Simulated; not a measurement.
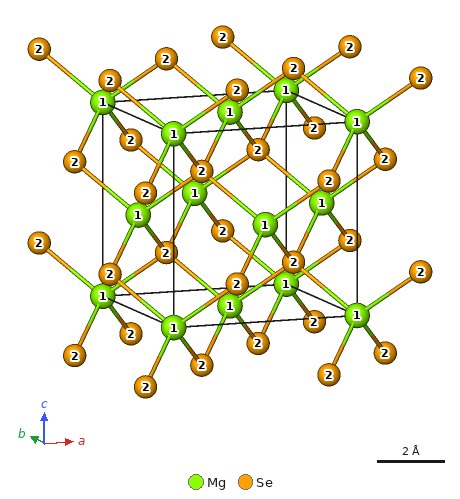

The starting point is a symmetric starting cell of MgSe. Style: ball-and-stick. Shown: the conventional cell (4 times the calculation's cell), slightly off an axis. Lengths and directions refer to the drawn axes.

Method: DFT r2SCAN, scalar-relativistic, plane waves, PAW. Set-up: plane-wave cutoff 500 eV; k-point mesh 8 × 8 × 8; occupations gaussian; smearing width 0.02 eV; no spin polarisation.

The variant: All lengths are scaled by −3.5 % (volume −10.0 %), the atoms keeping their fractional coordinates. No relaxation follows. The starting cell wasn't computed here and needn't be at equilibrium, so pressure and forces aren't due to the change alone.

Input
```yaml
crystal:
  lattice:
    - [0.0, 2.8663215531, 2.8663215531]
    - [2.8663215531, 0.0, 2.8663215531]
    - [2.8663215531, 2.8663215531, 0.0]
  atoms:
    - { symbol: Mg, position: [0.0, 0.0, 0.0] }
    - { symbol: Se, position: [0.25, 0.25, 0.25] }
basis:
  ecutwfc: 500
kpoints:
  mp_grid: { grid: [8, 8, 8] }
hamiltonian:
  xc: r2scan
scf:
  occupations: { method: gaussian, width: 0.02 }
output:
  forces: true
  stress: true
  eigenvalues: true
```

Predict the response.

Near-neighbour distances before and after: Mg–Se 2.571 → 2.482 Å. The space group stays F-43m (No. 216). The pressure is 6.8 GPa (not all of it need come from the change, since the unchanged cell can be under pressure at this level too). All forces vanish by symmetry.

Drawn alike, the variant:

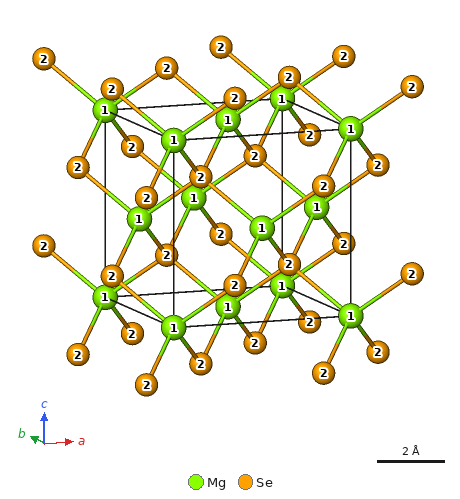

Run time: the r2SCAN single point behind this (2 atoms in its input) took 5 s on one thread (processor not recorded). The program was a development build.
